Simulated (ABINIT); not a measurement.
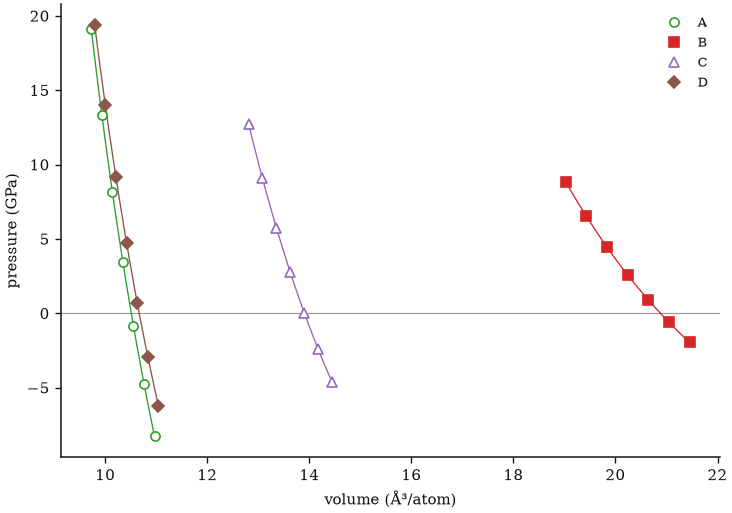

The plot gives the computed pressure against volume, with one curve for each compound, for AlN, BAs, GaP and SiC (all in space group F-43m (No. 216)). The labels are replaced by letters.

Computed with ABINIT 10.8.3: plane-wave DFT, no spin polarisation; energies at scaled volumes of the given cell, shape and fractions fixed, counted from the fit's minimum, third-order Birch-Murnaghan fit. Level: PBE.

- occupations: Fermi–Dirac
- smearing width: 0.05 eV
- potentials: unnamed-code NC PBE

Which letter stands for which compound?

Answer. A: SiC; B: GaP; C: BAs; D: AlN.

Caveats: pressures at fixed basis lie under the slope of the energies.

Cost: 4 timed runs behind this (PBE equation of state; inputs of 2 atoms) needed 1.8 to 4.1 min of wall time each, on one thread of Arm Neoverse V1 or Arm Neoverse V2. The hosts were shared with other jobs, which can slow a run.
